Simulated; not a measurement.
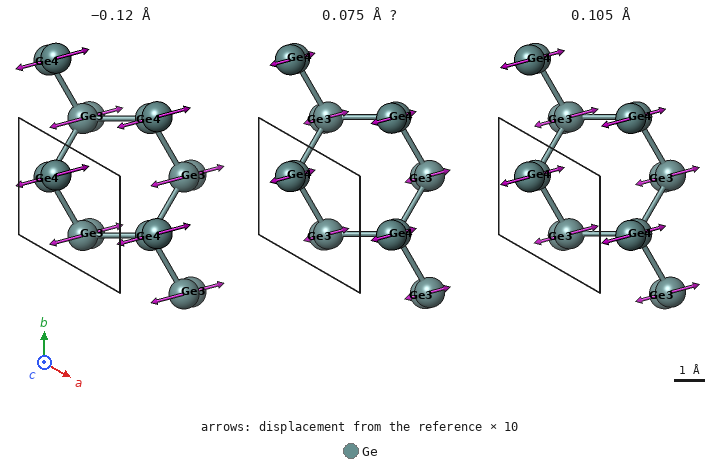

A scan of crystalline Ge (P6_3/mmc): a normal mode at the zone centre (one arbitrary combination within a set of 2 degenerate modes) is frozen in with the cell fixed, the amplitude being the largest displacement of an atom. The picture is a ball-and-stick view of the cell of the calculation, repeated 2 × 2 × 1 with one cell outlined, seen along the c axis. Purple arrows: displacements from the reference.

These are results of DFT PBEsol, scalar-relativistic, plane waves, PAW, not measurements. (plane-wave cutoff 420 eV; k-point mesh 12 × 12 × 8; occupations gaussian; smearing width 0.15 eV; no spin polarisation). Energies (free energies at the smearing named) are counted from the relaxed crystal.

```tsv
largest displacement (Å)	ΔE (meV/cell)
−0.120	20.8
−0.060	5.1
0.000	0.0
0.015	0.3
0.030	1.3
0.045	2.8
0.075	?
0.090	11.5
0.105	15.8
```

Estimate the missing energy from the other rows, and compare with the calculation.

A straight line between the two neighbours gives 8.6 meV/cell. A cubic through the four nearest rows (0.030, 0.045, 0.090, 0.105) gives, with Lagrange weights, (−0.2000)(1.3) + (0.5000)(2.8) + (1.0000)(11.5) + (−0.3000)(15.8) = 7.9 meV/cell. The calculation gives 7.9 meV/cell, so the cubic is right to the digits shown and the straight line 0.7 meV/cell too high, as the curve bends upwards here.

The whole profile:

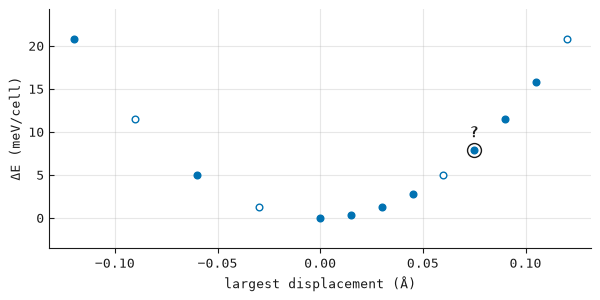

Wall time of the runs, where recorded: PBEsol single point (9 runs, 4 atoms), 7.2 to 54 s each; PBEsol phonon run, 66 s. They ran on 2 threads of AMD EPYC 7R43 (Zen 3). Launch command: `dft run input.yaml --threads 2 --pin off --max-ram 5120MiB --backend cpu --events-out ev --progress --plain --runs-dir out`. Each time covers all that its run computed. The hosts were shared, so the times are rough. The program was a development build.
